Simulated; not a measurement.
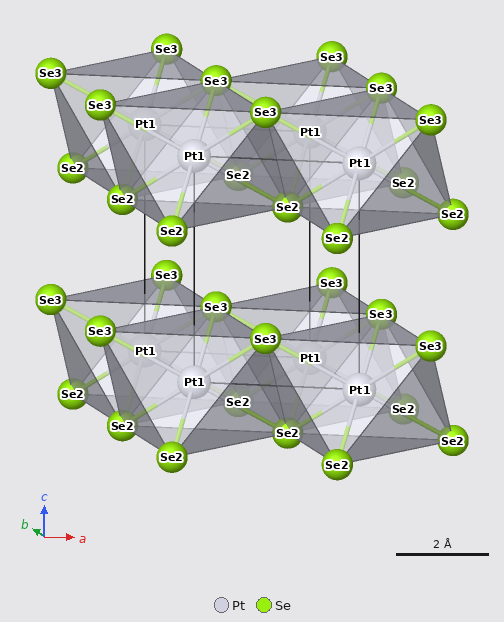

**Figure 1.** The structure as given in the input (polyhedral view of the cell of the calculation, seen slightly off an axis; polyhedra are completed across the faces of the cell; atoms are numbered from 1 in the order of the input). An atom can appear more than once, as a periodic image.

## PtSe$_{2}$: one change and its effect

System: PtSe$_{2}$ (3 atoms in the cell).
Method of run 1: Kohn-Sham DFT of a periodic cell, HSE06 form with a typed share of exact exchange, built-in PAW, no spin polarisation.

The structure derives from an entry of the Crystallography Open Database. Text and figures count atoms from 1; the logs count them from 0 in places.

**The input, run 1**
```yaml
crystal:
  lattice:
    - [3.724, 0.0, 0.0]
    - [-1.862, 3.2250786037, 0.0]
    - [0.0, 0.0, 5.062]
  atoms:
    - { symbol: Pt, position: [0.0, 0.0, 0.0] }
    - { symbol: Se, position: [0.6666666667, 0.3333333333, 0.75] }
    - { symbol: Se, position: [0.3333333333, 0.6666666667, 0.25] }
hamiltonian:
  xc: { exchange: pbe, correlation: pbe, exx: { coeff: 0.1, omega: 0.2 } }
  pseudopotentials: { kind: paw }
kpoints:
  mp_grid: { grid: [4, 4, 3] }
scf:
  occupations: { method: fermi_dirac, width: 0.05 }
output:
  forces: true
  stress: true
  eigenvalues: true
```

Hardware: 1 × NVIDIA H100 80GB HBM3, 2 threads of AMD EPYC (Zen 3), 264 GiB of memory available, shared host.

**Output, shortened to warnings, some set-up lines, iterations and results (run 1)**
```
Warning: output.stress: scf.convergence.dr2_threshold = 1e-7 eV (the SCF's general default) is looser than the 3e-10 eV advised for a printed stress (1e-10 eV for each atom of the cell: 3). What an SCF threshold leaves in a stress goes as its square root, and in the free energy as the threshold itself, and one threshold admits the most on a small cell: of the crystals measured, under no hybrid …
Warning: output.stress: scf.exx.energy_threshold = 1e-6 eV is looser than the 3e-8 eV advised for a stress under a hybrid functional (1e-8 eV for each atom of the cell: 3). Every SCF of the exchange loop can meet its threshold on dr2 while the loop round them stops early: no threshold on dr2 bounds what that leaves in the stress. Set scf.exx.energy_threshold to 3e-8 eV or tighter. The threshold …
Basis set: ecut = 420 eV, 1205 PW (Γ), exchange–correlation on 50×50×72 points (8 copies of the dense FFT grid, shifted against one another)
Symmetry: 12 space group operations
k-points: 9 of 48
Initial density: superposition of atomic densities (neutral atoms: chi_scale 0, normalization atom), corrected by the library's trained network
[...]
SCF iter   1: F=—  HF=-23462.313392 eV  |F-HF|=—  |Δ(HF+E_count)|=         —  Δρ=3.34e-3  dr2=5.89e-3  ethr=1.77e-3  ⟨swp⟩=7.1  Hψ=1074  notcnv=0
SCF iter   2: F=—  HF=-23462.312753 eV  |F-HF|=—  |Δ(HF+E_count)|=   6.39e-4  Δρ=1.35e-3  dr2=1.06e-3  ethr=1.18e-5  ⟨swp⟩=4.2  Hψ=734  notcnv=0
SCF iter   3: F=—  HF=-23462.312871 eV  |F-HF|=—  |Δ(HF+E_count)|=   1.19e-4  Δρ=9.87e-4  dr2=7.11e-4  ethr=2.13e-6  ⟨swp⟩=3.0  Hψ=578  notcnv=0
SCF iter   4: F=—  HF=-23462.312829 eV  |F-HF|=—  |Δ(HF+E_count)|=   4.17e-5  Δρ=4.40e-4  dr2=4.29e-5  ethr=8.78e-8  ⟨swp⟩=2.4  Hψ=1022  notcnv=0
SCF iter   5: F=—  HF=-23462.312890 eV  |F-HF|=—  |Δ(HF+E_count)|=   6.04e-5  Δρ=1.51e-4  dr2=4.32e-6  ethr=8.58e-8  ⟨swp⟩=3.0  Hψ=576  notcnv=0
[... 12 lines ...]
SCF iter   1: F=—  HF=-23464.380879 eV  |F-HF|=—  |Δ(HF+E_count)|=         —  Δρ=1.58e-5  dr2=3.82e-8  ethr=6.77e-8  ⟨swp⟩=3.6  Hψ=563  notcnv=0
SCF iter   2: F=—  HF=-23464.380879 eV  |F-HF|=—  |Δ(HF+E_count)|=   9.83e-8  Δρ=5.71e-6  dr2=1.23e-8  ethr=7.37e-11  ⟨swp⟩=4.0  Hψ=972  notcnv=0
SCF iter   3: F=—  HF=-23464.380879 eV  |F-HF|=—  |Δ(HF+E_count)|=   2.85e-9  Δρ=1.61e-6  dr2=2.84e-9  ethr=2.19e-11  ⟨swp⟩=3.0  Hψ=666  notcnv=0
SCF iter   4: F=-23464.380879 eV  HF=-23464.380879 eV  |F-HF|=5.09e-10  |Δ(HF+E_count)|=   1.36e-8  Δρ=8.19e-7  dr2=3.61e-10  ethr=2.56e-12  ⟨swp⟩=3.8  Hψ=742  notcnv=0
SCF 3 converged in 4 iterations: F = -23464.380879 eV  dr2 = 3.61e-10
  Residual-converged pass: ⟨swp⟩=3.0  Hψ=596  notcnv=0  max |occ|·‖R‖ = 2.6e-7 eV (tolerance 2.7e-7 eV)  dr2=3.64e-10  dr2_onsite=3.84e-10  max |Δocc| = 6.5e-14
hybrid outer 2: dexx = +1.956e-8 eV, tail = 1.87e-9 eV, Δε = 5.58e-4 eV (about 1.72e-5 eV left of the loop's levels), ΔF = 2.43e-3 eV/Å (tail 2.47e-4)
hybrid SCF converged: 2 outer / 11 inner (+8 warm-up), last move |dexx| = 1.96e-8 eV, tail = 1.87e-9 eV
Stability not checked: this state was not tested for a lower state beside it, because the functional holds exact exchange (a hybrid, or Hartree-Fock), whose exchange loop this test does not read (fock_operator; see scf.lower_state_search)
Free energy (F): -23464.380879 eV
Frozen-core exchange: fock
Harris-Foulkes:  -23464.380879 eV  (|F-HF|=5.09e-10)
Internal energy: -23464.374181 eV  (E = F + TS)
E sigma→0 (E₀):  -23464.377530 eV
Entropy (-TS):   -0.006698 eV (-2.233 meV/atom)
Fermi energy:    13.349162 eV
--- Per-component energies (eV) ---
  E_band       = -1015.910417
  E_kinetic    = 875.079187
  E_local      = -6789.738075  (includes V_loc(G=0)·N_el)
  E_nonlocal   = -990.316918
  E_hartree    = 3149.684042
  E_xc         = -433.069714
  E_vxc        = -459.248276  (∫ρ·V_xc dr)
  E_exx        = -80.357978  (= α·E_x^exact, valence–valence)
  E_paw        = -13236.046891  (= ΣΔE_a)
  E_vpaw       = 209.663241  (= ΣTr[D̂ρ^β])
  E_aug_tail   = -0.000986  (compensation charges beyond the density's cutoff)
  E_ewald      = -5957.935364
  E_core_change = -1.671483  (= ΣΔE_core)
  E_smearing   = -0.006698  (= −TS)
  E_closure    = -0.000000  (closes the sum)
  Σ components = -23464.380879   (vs F -23464.380879, Δ=3.64e-12)
--- Forces (eV/Å), atoms counted from 1 ---
  atom   1  Pt     0.00000000    -0.00000000     0.00000000
  atom   2  Se     0.00000000    -0.00000000    -0.32015765
  atom   3  Se    -0.00000000     0.00000000     0.32015765
  max |Σ_I F_I| component: 9.25e-18 eV/Å
--- Stress (GPa, compression-positive) ---
        5.993531      -0.000000      -0.000000
        0.000000       5.993531       0.000000
       -0.000000       0.000000       3.462840
  P = ⅓ Tr σ = 5.1500 GPa (51.500 kbar)
```

Run 2 used a changed input.

**The two runs side by side**

```csv
quantity,run 1,run 2
outcome,converged,converged
free energy per atom (eV),−7821.4603,−7821.1138
"energy per atom, smearing taken to zero (eV)",−7821.4592,−7821.1126
gap on the mesh (eV),0.00,0.00
pressure (GPa),5.15,6.06
largest force (eV/Å),0.320,0.409
SCF iterations,19,20
irreducible k-points,9,9
plane waves at Γ,1205,1205
wall time (shared host),10 s,11 s
```

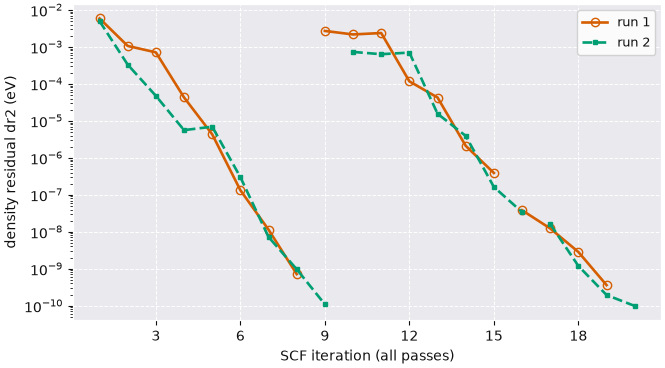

**Figure 2.** Convergence of the two runs: density residual dr2 against the SCF iteration. A break in a curve parts two SCF passes. Run 1 takes 19 iterations in all, and run 2 takes 20.

Which change of the input explains these differences?

The change (lines with − go, lines with + come):
```diff
-  xc: { exchange: pbe, correlation: pbe, exx: { coeff: 0.1, omega: 0.2 } }
+  xc: { exchange: pbe, correlation: pbe, exx: { coeff: 0.05, omega: 0.2 } }
```

The total energies belong to different methods, so their difference says nothing on which is more stable or more accurate. The pressure goes from 5.15 to 6.06 GPa. The largest force goes from 0.320 to 0.409 eV/Å. The SCF takes 20 iterations against 19.

**Output, shortened to warnings, some set-up lines, iterations and results (run 2)**
```
Warning: output.stress: scf.convergence.dr2_threshold = 1e-7 eV (the SCF's general default) is looser than the 3e-10 eV advised for a printed stress (1e-10 eV for each atom of the cell: 3). What an SCF threshold leaves in a stress goes as its square root, and in the free energy as the threshold itself, and one threshold admits the most on a small cell: of the crystals measured, under no hybrid …
Warning: output.stress: scf.exx.energy_threshold = 1e-6 eV is looser than the 3e-8 eV advised for a stress under a hybrid functional (1e-8 eV for each atom of the cell: 3). Every SCF of the exchange loop can meet its threshold on dr2 while the loop round them stops early: no threshold on dr2 bounds what that leaves in the stress. Set scf.exx.energy_threshold to 3e-8 eV or tighter. The threshold …
Basis set: ecut = 420 eV, 1205 PW (Γ), exchange–correlation on 50×50×72 points (8 copies of the dense FFT grid, shifted against one another)
Symmetry: 12 space group operations
k-points: 9 of 48
Initial density: superposition of atomic densities (neutral atoms: chi_scale 0, normalization atom), corrected by the library's trained network
[...]
SCF iter   1: F=—  HF=-23462.312606 eV  |F-HF|=—  |Δ(HF+E_count)|=         —  Δρ=3.03e-3  dr2=4.96e-3  ethr=1.77e-3  ⟨swp⟩=7.1  Hψ=1075  notcnv=0
SCF iter   2: F=—  HF=-23462.312135 eV  |F-HF|=—  |Δ(HF+E_count)|=   4.70e-4  Δρ=1.04e-3  dr2=3.31e-4  ethr=6.61e-7  ⟨swp⟩=2.0  Hψ=1254  notcnv=0
SCF iter   3: F=—  HF=-23462.312288 eV  |F-HF|=—  |Δ(HF+E_count)|=   1.52e-4  Δρ=5.49e-4  dr2=4.74e-5  ethr=6.61e-7  ⟨swp⟩=3.0  Hψ=569  notcnv=0
SCF iter   4: F=—  HF=-23462.312404 eV  |F-HF|=—  |Δ(HF+E_count)|=   1.17e-4  Δρ=1.24e-4  dr2=5.61e-6  ethr=9.47e-8  ⟨swp⟩=3.0  Hψ=597  notcnv=0
SCF iter   5: F=—  HF=-23462.312411 eV  |F-HF|=—  |Δ(HF+E_count)|=   6.52e-6  Δρ=7.89e-5  dr2=6.94e-6  ethr=1.12e-8  ⟨swp⟩=3.1  Hψ=601  notcnv=0
[... 13 lines ...]
SCF iter   1: F=—  HF=-23463.341304 eV  |F-HF|=—  |Δ(HF+E_count)|=         —  Δρ=8.58e-6  dr2=1.62e-8  ethr=4.24e-9  ⟨swp⟩=4.8  Hψ=598  notcnv=0
SCF iter   2: F=—  HF=-23463.341304 eV  |F-HF|=—  |Δ(HF+E_count)|=   2.60e-9  Δρ=1.18e-6  dr2=1.19e-9  ethr=3.15e-11  ⟨swp⟩=4.0  Hψ=799  notcnv=0
SCF iter   3: F=—  HF=-23463.341304 eV  |F-HF|=—  |Δ(HF+E_count)|=  3.64e-11  Δρ=5.87e-7  dr2=1.95e-10  ethr=1.48e-12  ⟨swp⟩=3.0  Hψ=569  notcnv=0
SCF iter   4: F=-23463.341304 eV  HF=-23463.341304 eV  |F-HF|=7.64e-11  |Δ(HF+E_count)|=   2.15e-9  Δρ=4.31e-7  dr2=9.86e-11  ethr=1.22e-12 (applied; sched 1.00e-12)  …
SCF 3 converged in 4 iterations: F = -23463.341304 eV  dr2 = 9.86e-11
  Residual-converged pass: ⟨swp⟩=3.0  Hψ=685  notcnv=0  max |occ|·‖R‖ = 2.5e-7 eV (tolerance 2.7e-7 eV)  dr2=9.82e-11  dr2_onsite=6.87e-12  max |Δocc| = 7.6e-14
hybrid outer 2: dexx = +2.592e-9 eV, tail = 2.24e-10 eV, Δε = 1.21e-4 eV (about 4.40e-6 eV left of the loop's levels), ΔF = 3.97e-4 eV/Å (tail 9.19e-5)
hybrid SCF converged: 2 outer / 11 inner (+9 warm-up), last move |dexx| = 2.59e-9 eV, tail = 2.24e-10 eV
Stability not checked: this state was not tested for a lower state beside it, because the functional holds exact exchange (a hybrid, or Hartree-Fock), whose exchange loop this test does not read (fock_operator; see scf.lower_state_search)
Free energy (F): -23463.341304 eV
Frozen-core exchange: fock
Harris-Foulkes:  -23463.341304 eV  (|F-HF|=7.64e-11)
Internal energy: -23463.334364 eV  (E = F + TS)
E sigma→0 (E₀):  -23463.337834 eV
Entropy (-TS):   -0.006940 eV (-2.313 meV/atom)
Fermi energy:    13.355210 eV
--- Per-component energies (eV) ---
  E_band       = -987.313271
  E_kinetic    = 875.591730
  E_local      = -6790.563974  (includes V_loc(G=0)·N_el)
  E_nonlocal   = -990.314467
  E_hartree    = 3150.128232
  E_xc         = -452.176641
  E_vxc        = -479.992789  (∫ρ·V_xc dr)
  E_exx        = -40.163358  (= α·E_x^exact, valence–valence)
  E_paw        = -13257.063189  (= ΣΔE_a)
  E_vpaw       = 178.037261  (= ΣTr[D̂ρ^β])
  E_aug_tail   = -0.000986  (compensation charges beyond the density's cutoff)
  E_ewald      = -5957.935364
  E_core_change = -0.836348  (= ΣΔE_core)
  E_smearing   = -0.006940  (= −TS)
  E_closure    = 0.000000  (closes the sum)
  Σ components = -23463.341304   (vs F -23463.341304, Δ=0.00e0)
--- Forces (eV/Å), atoms counted from 1 ---
  atom   1  Pt    -0.00000000     0.00000000     0.00000000
  atom   2  Se    -0.00000000    -0.00000000    -0.40915077
  atom   3  Se    -0.00000000     0.00000000     0.40915077
  max |Σ_I F_I| component: 9.25e-18 eV/Å
--- Stress (GPa, compression-positive) ---
        7.079093       0.000000      -0.000000
       -0.000000       7.079093       0.000000
       -0.000000       0.000000       4.024749
  P = ⅓ Tr σ = 6.0610 GPa (60.610 kbar)
```

For both runs: Warnings: the exchange loop's threshold is looser than advised for the stress; the SCF threshold is looser than advised for the printed stress. Spin–orbit coupling is left out, which matters for Pt. The k-point mesh may be coarse for a cell of this size, so the results may not be converged.
